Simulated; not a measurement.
System: zincblende InP, space group F-43m, 2 atoms in the primitive cell, relaxed with r2SCAN; cubic a = 5.908 Å. Starting point: HSE06, built-in PAW set, no spin polarisation, no spin-orbit coupling, 6×6×6 k mesh, 420 eV cutoff, fixed occupations. Many-body step: G0W0 with empty bands 381, screening cutoff 220 eV and frequency treatment contour deformation.

In HSE06 the smallest gap over these k points is 1.36 eV, with direct gaps of 1.36 eV at Γ, 3.22 eV at L and 4.86 eV at X.

**What does G0W0 give?**

Over the k points that were corrected, the smallest gap goes from 1.36 eV in HSE06 (direct at Γ) to 1.49 eV in G0W0 (direct at Γ), a change of +0.13 eV (+10 %). Counted from the valence top, the lowest empty level moves by +0.13 eV at Γ, +0.17 eV at L and +0.12 eV at X; over the 9 points that were corrected the shifts run from +0.12 to +0.18 eV: a spread of 0.06 eV on a mean of 0.16 eV, so one scissor shift describes this level well. Only two empty levels a point were corrected, so a higher one could drop under them. Down to 2.5 eV under the top, the filled levels keep their depth under the top to within 0.04 eV.

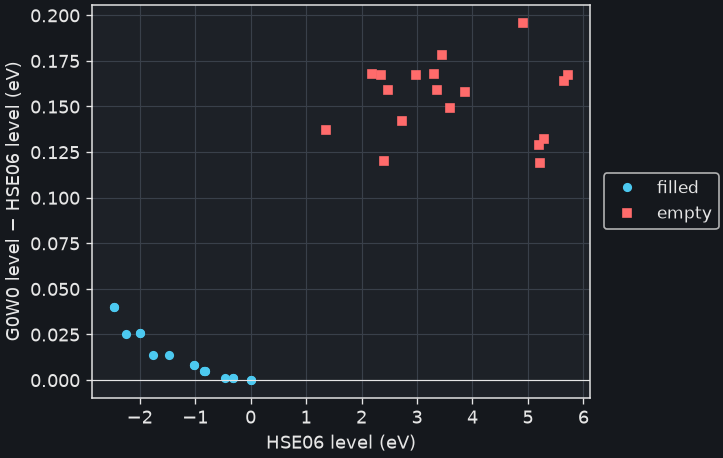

Change of each level from HSE06 to G0W0 against its HSE06 energy, both sets counted from their own valence top.

| k point | HSE06 direct gap (eV) | G0W0 direct gap (eV) |
| --- | --- | --- |
| Γ | 1.36 | 1.49 |
| L | 3.22 | 3.38 |
| X | 4.86 | 4.94 |

The filled d shell of In makes GW gaps converge slowly, so they lie under their value at the basis limit. Spin-orbit coupling is left out, which matters for In. The k mesh is thin for GW. The PAW data sets were made with another functional. Bands, cutoffs and mesh are finite, so these values aren't at the basis limit.

The run behind this (2 atoms in its input) took 37 s (wall time) on one NVIDIA H100 GPU, with 4 threads of AMD EPYC 7R13 (Zen 3). The host was shared, so the time is rough. The program was a development build.
